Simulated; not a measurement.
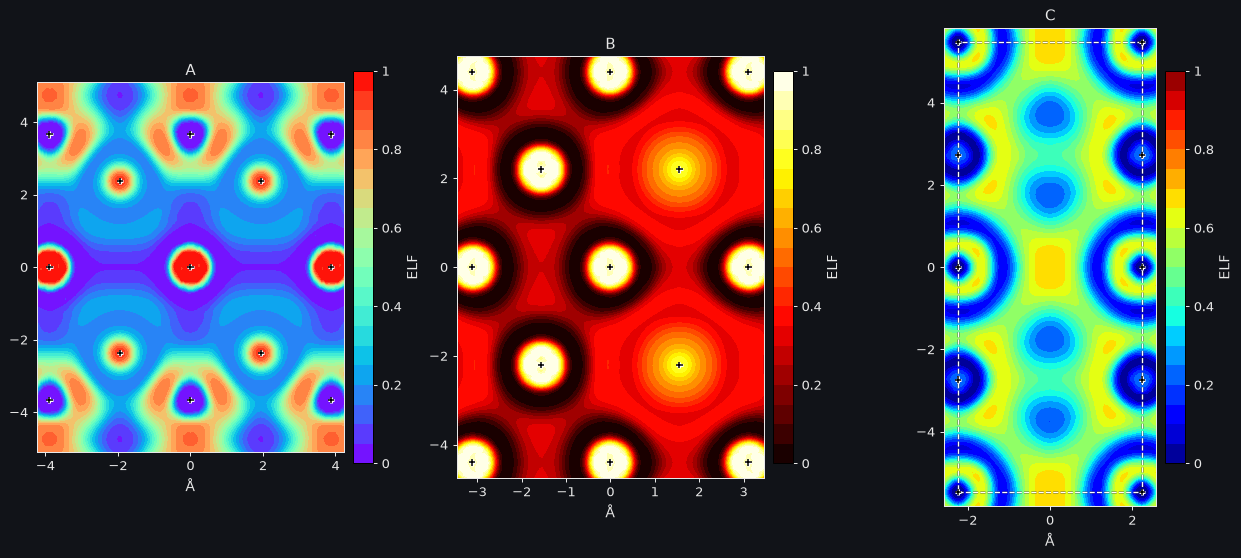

The ELF of 3 systems, each on a plane through atoms (crosses mark nuclei in the plane).

Method: DFT PBEsol, scalar-relativistic, plane waves, PAW.

System 1: Li₃Au, the (101) plane of the conventional cell. Space group Fm-3m.

```
Li Au
1.0
     6.22109    0.00000    0.00000
     0.00000    6.22109    0.00000
     0.00000    0.00000    6.22109
Li Au
12 4
Cartesian
  1.5553 1.5553 1.5553
  4.6658 4.6658 1.5553
  4.6658 1.5553 4.6658
  1.5553 4.6658 4.6658
  4.6658 1.5553 1.5553
  1.5553 4.6658 1.5553
  1.5553 1.5553 4.6658
  4.6658 4.6658 4.6658
  3.1105 0.0000 0.0000
  0.0000 3.1105 0.0000
  0.0000 0.0000 3.1105
  3.1105 3.1105 3.1105
  0.0000 0.0000 0.0000
  3.1105 3.1105 0.0000
  3.1105 0.0000 3.1105
  0.0000 3.1105 3.1105
```

System 2: LiCu₂P₂, the (010) plane of the conventional cell. Space group I4/mmm; changed on purpose from its base cell (volume × 1.03, shape and atoms relaxed); computed pressure about −3 GPa in this cell; computed without spin polarisation.

```yaml
crystal:
  lattice:
    - [3.88551, 0.00000, 0.00000]
    - [0.00000, 3.88551, 0.00000]
    - [0.00000, 0.00000, 9.48285]
  atoms:
    - { symbol: Li, position: [0.00000, 0.00000, 0.00000] }
    - { symbol: Li, position: [0.50000, 0.50000, 0.50000] }
    - { symbol: Cu, position: [0.00000, 0.50000, 0.25000] }
    - { symbol: Cu, position: [0.50000, 0.00000, 0.75000] }
    - { symbol: Cu, position: [0.50000, 0.00000, 0.25000] }
    - { symbol: Cu, position: [0.00000, 0.50000, 0.75000] }
    - { symbol: P, position: [0.00000, 0.00000, 0.38586] }
    - { symbol: P, position: [0.50000, 0.50000, 0.88586] }
    - { symbol: P, position: [0.00000, 0.00000, 0.61414] }
    - { symbol: P, position: [0.50000, 0.50000, 0.11414] }
```

System 3: TiAl, the (100) plane of the calculation cell. Space group Pm-3m; a cell that goes back to a database of computed crystals (as listed there, or changed since), not necessarily the ambient phase; computed without spin polarisation.

```
CELL_PARAMETERS angstrom
-3.15647 3.15647 0.00000
-3.15647 0.00000 3.15647
6.31295 6.31295 6.31295
ATOMIC_POSITIONS crystal
Ti 0.66667 0.66667 0.66667
Ti 0.00000 0.00000 0.50000
Ti 0.33333 0.33333 0.83333
Ti 0.66667 0.66667 0.16667
Ti 0.00000 0.00000 0.00000
Ti 0.33333 0.33333 0.33333
Al 0.66667 0.66667 0.41667
Al 0.00000 0.00000 0.25000
Al 0.33333 0.33333 0.58333
Al 0.66667 0.66667 0.91667
Al 0.00000 0.00000 0.75000
Al 0.33333 0.33333 0.08333
```

Match each panel to its system.

Panel A is system 2, LiCu₂P₂: the plane holds Li, Cu and P. Cu–P (2.33 Å): the ELF peaks at about 0.85 in the valence shell of P, 0.8 Å from its nucleus, and is about 0.45 at the midpoint. Panel B is system 1, Li₃Au: the plane holds Li and Au. Li–Au (2.69 Å): the ELF is about 0.35 at the midpoint. Panel C is system 3, TiAl: the plane holds Ti and Al. Ti–Al (2.73 Å): the ELF is about 0.25 at the midpoint (no localised pair shows between them).

Wall-clock times: PBEsol cell relaxation (4 atoms), 21 s on one thread of Arm Neoverse N1; PBEsol single point (12 atoms), 65 s on 2 threads of Arm Neoverse V1; PBEsol fixed-volume relaxation (5 atoms), 3.4 min on one thread of Arm Neoverse V1. Launch command of the longest: `dft run input.yaml --threads 1 --pin off --max-ram 2560MiB --backend cpu --events-out ev --progress --plain --runs-dir out`. The times give a sense of scale, and aren't a controlled comparison. The hosts were shared with other jobs. The program was a development build.
